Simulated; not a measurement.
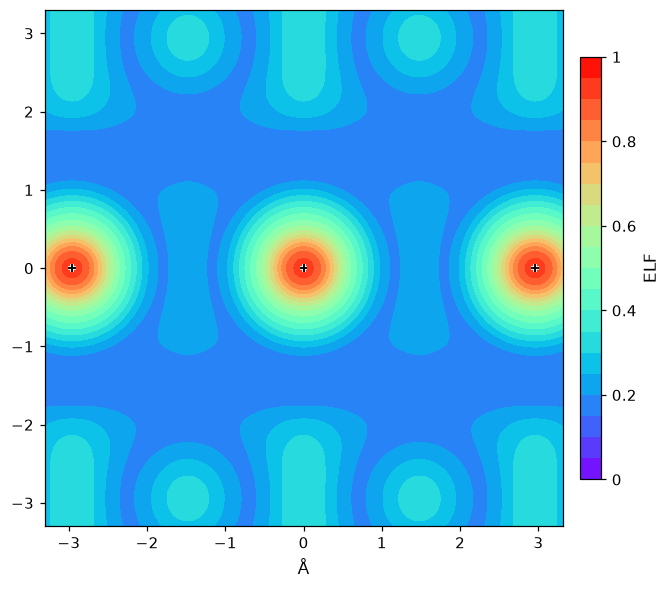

The electron localisation function on a plane through atoms (crosses mark nuclei in the plane).

These are results of an electronic-structure code, DFT, PBEsol, PAW with the program's default frozen-core files, scalar-relativistic, not measurements.

Candidates:
A. CsH, a = 3.82 Å, b = 3.82 Å, c = 3.82 Å, α = 90.00°, β = 90.00°, γ = 90.00°. Space group Pm-3m; a cell that goes back to a database of computed crystals (as listed there, or changed since), not necessarily the ambient phase.
B. ZrO, a = 4.62 Å, b = 4.62 Å, c = 4.62 Å, α = 90.00°, β = 90.00°, γ = 90.00°. Space group Fm-3m; computed pressure about −11 GPa in this cell.
C. Cd, a = 2.96 Å, b = 2.96 Å, c = 5.89 Å, α = 90.00°, β = 90.00°, γ = 120.00°. Space group P6₃/mmc; a cell that goes back to a database of computed crystals (as listed there, or changed since), not necessarily the ambient phase; computed pressure about −2 GPa in this cell.

> Which candidate gave the map?

Candidate C: Cd on the (100) plane of the conventional cell, which holds Cd. Cd–Cd (2.96 Å): the ELF is about 0.25 at the midpoint: no localised pair shows between them.

Run times: 3 timed runs behind this (inputs of 2 atoms) took 3 to 14 s of wall time each, on one thread of Arm Neoverse V1 or Arm Neoverse V2. Launch command: `dft run input.yaml --threads 1 --pin off --max-ram 2048MiB --backend cpu --events-out ev --progress --plain --runs-dir out`. The hosts were shared with other jobs. The program was a development build.
